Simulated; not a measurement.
Consider Rb2PdC2.

Input file:

```
crystal:
  lattice:
    - [4.9277038954, 0.0, 0.0]
    - [-2.4638519477, 4.2675167558, 0.0]
    - [0.0, 0.0, 5.1013834062]
  atoms:
    - { symbol: Rb, position: [0.3333333333, 0.6666666667, 0.2818084731] }
    - { symbol: Rb, position: [0.6666666667, 0.3333333333, 0.7181915269] }
    - { symbol: Pd, position: [0.0, 0.0, 0.0] }
    - { symbol: C, position: [0.0, 0.0, 0.378397898] }
    - { symbol: C, position: [0.0, 0.0, 0.621602102] }
basis:
  ecutwfc: 420
kpoints:
  mp_grid: { grid: [6, 6, 6] }
hamiltonian:
  xc: lda
scf:
  occupations: { method: gaussian, width: 0.02 }
output:
  forces: true
  stress: true
  eigenvalues: true
  write_density: true
  write_potential: true
  elf: true
  volumetric_format: npy
relax:
  adjacent_minimum: "off"
  f_tol: 0.01
  max_steps: 30
  cell: { stress_tol: 0.1, fix: [volume] }
```

Command:

```sh
dft run input.yaml --threads 1 --pin off --max-ram 2560MiB --backend cpu --events-out ev --progress --plain --runs-dir out
```

Below, planes, directions and counts refer to the conventional cell (a = 4.91 Å, b = 4.91 Å, c = 5.14 Å, α = 90.00°, β = 90.00°, γ = 120.00°).

The fields are those of the run's last geometry, not of the input's.

Space group P-3m1; changed on purpose from its base cell (volume × 0.88, shape and atoms relaxed); computed pressure about 5 GPa in this cell.

Method: DFT LDA, scalar-relativistic, plane waves, PAW.

What can the converged valence pseudo-density and electron localisation function tell about the bonding?

C–C (1.25 Å): ρ at the midpoint is about 2.7 e/Å³; the ELF peaks at about 0.90 between the atoms.
Pd–C (1.95 Å): ρ at the midpoint is about 1 e/Å³; the ELF peaks at about 0.90 in the valence shell of C, 0.6 Å from its nucleus, and is about 0.30 at the midpoint.
Rb–C (2.88 Å): ρ is about 0.14 e/Å³ halfway; the ELF peaks at about 0.70 in the valence shell of C, 0.8 Å from its nucleus, and drops to about 0.10 between the two atoms (no shared electron pair shows on this line).
Rb–C (3.33 Å): ρ is about 0.1 e/Å³ halfway; the ELF is about 0.10 at the midpoint; no localised pair shows between them.

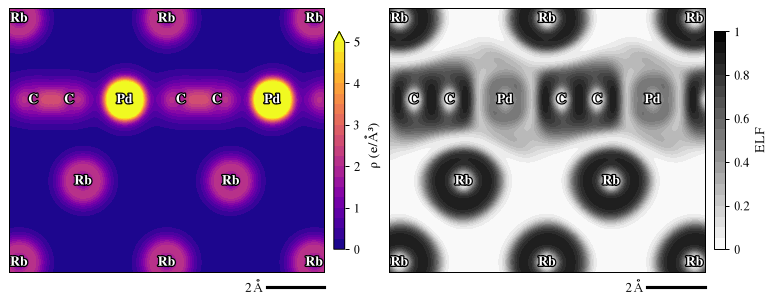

Computed valence pseudo-density and electron localisation function on the (110) plane of the conventional cell, in this order. 

The density is the valence pseudo-density of a PAW calculation; it isn't the true density close to the nuclei.

Time and hardware: a run of the LDA fixed-volume relaxation behind this (5 atoms in its input) took 31 s on one thread of Intel Xeon Platinum 8375C (Ice Lake), with a peak memory of 0.46 GiB. The host was shared, so the time is rough. The program was a development build.
